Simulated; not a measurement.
The input:

```
crystal:
  lattice:
    - [3.0724398714, 0.0, 0.0]
    - [-1.5362199357, 2.6608109803, 0.0]
    - [0.0, 0.0, 15.1527791547]
  atoms:
    - { symbol: Ti, position: [0.3333333333, 0.6666666667, 0.8444374323] }
    - { symbol: Ti, position: [0.6666666667, 0.3333333333, 0.3444374323] }
    - { symbol: Ti, position: [0.6666666667, 0.3333333333, 0.1555625677] }
    - { symbol: Ti, position: [0.3333333333, 0.6666666667, 0.6555625677] }
    - { symbol: Ti, position: [0.0, 0.0, 0.0] }
    - { symbol: Ti, position: [0.0, 0.0, 0.5] }
    - { symbol: C, position: [0.6666666667, 0.3333333333, 0.9143740172] }
    - { symbol: C, position: [0.3333333333, 0.6666666667, 0.4143740172] }
    - { symbol: C, position: [0.6666666667, 0.3333333333, 0.5856259828] }
    - { symbol: C, position: [0.3333333333, 0.6666666667, 0.0856259828] }
basis:
  ecutwfc: 500
kpoints:
  mp_grid: { grid: [12, 12, 4] }
  band_path:
    path:
      - [[0.0, 0.0, 0.0], [0.5, 0.0, 0.0], [0.33333333, 0.33333333, 0.0], [0.0, 0.0, 0.0], [0.0, 0.0, 0.5], [0.5, 0.0, 0.5], [0.33333333, 0.33333333, 0.5], [0.0, 0.0, 0.5]]
      - [[0.5, 0.0, 0.5], [0.5, 0.0, 0.0]]
      - [[0.33333333, 0.33333333, 0.5], [0.33333333, 0.33333333, 0.0]]
    npoints: 14
hamiltonian:
  xc: r2scan
scf:
  occupations: { method: gaussian, width: 0.1 }
  n_extra_bands: 25
output:
  forces: true
  stress: true
  eigenvalues: true
  populations: true
  dos: { projected: true, de: 0.02, nscf_kmesh: { grid: [18, 18, 6] } }
  bader: true
  write_density: true
  write_potential: true
  elf: true
  volumetric_format: npy
```

Run as:
```bash
dft run input.yaml --threads 2 --pin off --max-ram 5120MiB --backend cpu --events-out ev --progress --plain --runs-dir out
```

Predict the main features of the band structure and density of states. The path is Γ–M–K–Γ–A–L–H–A|L–M|H–K.

A metal: 4 bands cross the Fermi level along this path. At A the nearest levels lie 2.05 eV below and 0.42 eV above the Fermi level. The density of states at the Fermi level isn't well fixed here: it changes fast, and within 0.3 eV it runs from 1.3 to 9.4 per eV and cell.

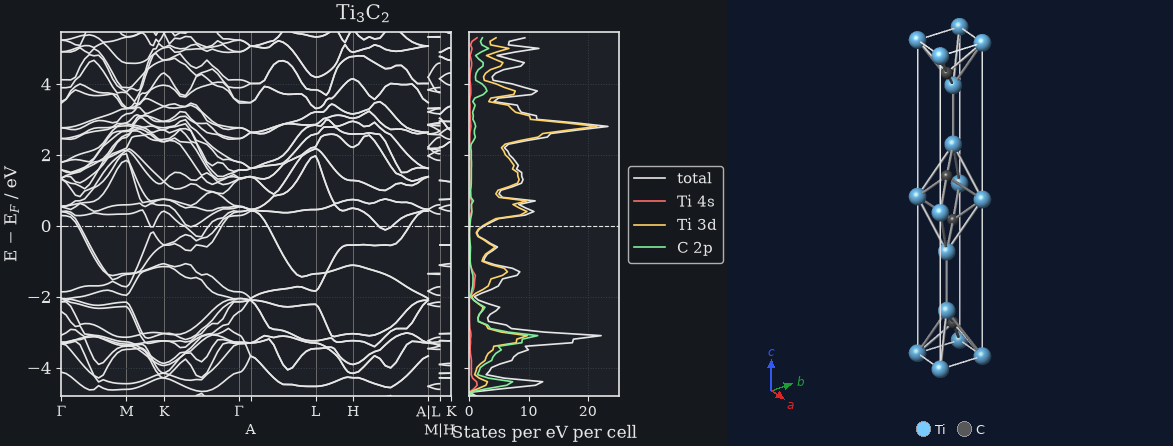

Band structure and density of states, beside the structure. Energies are counted from the Fermi level. The partial curves are projected on Löwdin-orthogonalised atomic shells.

Cost: the r2SCAN single point behind this (10 atoms in its input) took 1.9 min (wall time) on 2 threads of Arm Neoverse V2, with a peak memory of 1.3 GiB. The host was shared with other jobs. The program was a development build.
